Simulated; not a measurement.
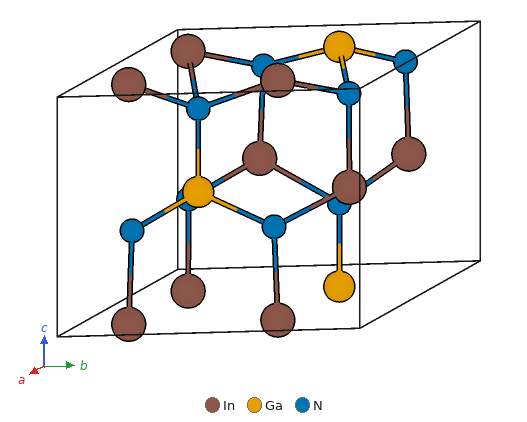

This ball-and-stick model is shown slightly off an axis. The wireframe shows the conventional unit cell. Cell: a = 6.677 Å, b = 6.677 Å, c = 5.412 Å, α = 90.00°, β = 90.00°, γ = 120.00°.

Notes on the structure:

Chemical formula In$_{3}$GaN$_{4}$. The lattice is primitive hexagonal and the space group P6_3mc (No. 186). With Z = 2, the cell contains 6 In, 2 Ga, 8 N. Each In atom has four N in a tetrahedral arrangement at about 2.1 Å around it. Each Ga atom is coordinated by four N in a tetrahedral arrangement at about 1.9 Å. Each N is bonded to three In and one Ga in a distorted tetrahedral arrangement (about 2.1 Å to In, 1.9 Å to Ga). The bonds build a three-dimensional framework.

The cell started as a structure listed in the Materials Project. It was relaxed at fixed volume with the program, DFT PBEsol, scalar-relativistic, plane waves, PAW.

At this level of theory the run's own cell isn't at rest (compressed, at 17 GPa), so its distances can differ from those at equilibrium, the more so the softer the solid.

The PBEsol fixed-volume relaxation behind this (16 atoms in its input) took 16 s (wall time) on 4 threads of AMD EPYC 9R45 (Zen 5), with a peak memory of 1.1 GiB. The host was shared, so the time is rough. The program was a development build.
